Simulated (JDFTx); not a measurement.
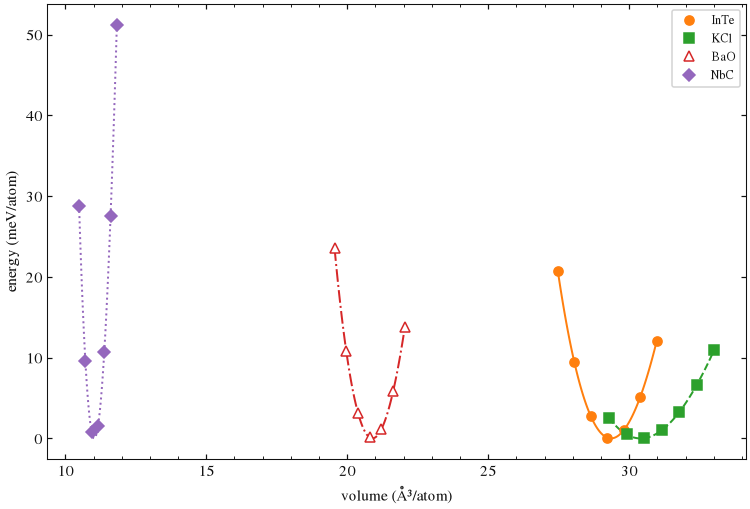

The figure shows the energy against volume, with one curve for each compound, for BaO, InTe, KCl and NbC (all in space group Fm-3m (No. 225)).

Method: plane-wave DFT, no spin polarisation; energies at scaled volumes of the given cell, shape and fractions fixed, counted from the fit's minimum, third-order Birch-Murnaghan fit (JDFTx 1.7.0 (patched build)). Level: PBEsol.

occupations Fermi–Dirac; smearing width 0.05 eV; potentials PseudoDojo SR PBEsol 0.4.1 standard.

Settings that differ: InTe: density cutoff 8710 eV, wave cutoff 1090 eV, k mesh 8×8×8; KCl: density cutoff 8050 eV, wave cutoff 1010 eV, k mesh 7×7×7; BaO: density cutoff 9140 eV, wave cutoff 1140 eV, k mesh 8×8×8; NbC: density cutoff 8930 eV, wave cutoff 1120 eV, k mesh 10×10×10.

Q: Order the curves by fitted equilibrium volume, smallest first.

A: NbC 11.028, BaO 20.892, InTe 29.353, KCl 30.405 Å³/atom.

Q: Order the curves by fitted bulk modulus, smallest first.

A: KCl 18.5, InTe 48.0, BaO 77.1, NbC 320.0 GPa.

Caveats: this release of the barium file is off (BaO).
